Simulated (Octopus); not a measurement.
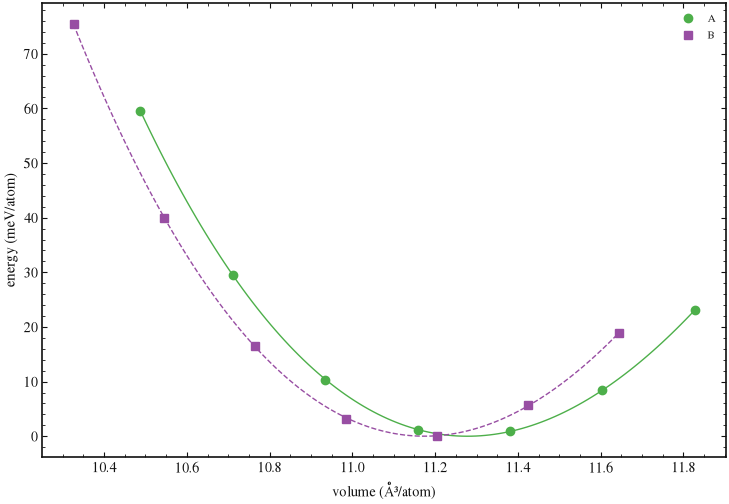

The figure compares two calculations of the energy against volume, each curve from its own zero. The first is for NbC, space group Fm-3m (No. 225).

The cell holds 2 atoms.

Method: DFT on a real-space grid with pseudopotentials, no spin polarisation; energies at scaled volumes of the given cell, shape and fractions fixed, counted from the fit's minimum, third-order Birch-Murnaghan fit (Octopus 16.4). Level: PBE.

| setting | value |
| --- | --- |
| k mesh | 10×10×10 |
| occupations | Fermi–Dirac |
| smearing width | 0.05 eV |
| potentials | pseudodojo_pbe |
| program settings | grid points 24,24,24 |

In the second, Nb is replaced by Ta on all its sites, which gives TaC in the same structure.

Q: Which of A and B is the second calculation, and what did the change do?

A: B. The equilibrium volume falls from 11.28 to 11.17 Å³/atom (−1.0 %) and the bulk modulus rises from 302 to 329 GPa (+8.9 %).

V0 and the bulk modulus come from third-order Birch–Murnaghan fits.

Run times: 16 timed runs behind this (PBE equation of state; inputs of 2 atoms) took 3.5 to 29 min of wall time each (median 4 min), on one thread of Arm Neoverse V1 or Arm Neoverse V2. The hosts were shared with other jobs, which can slow a run.
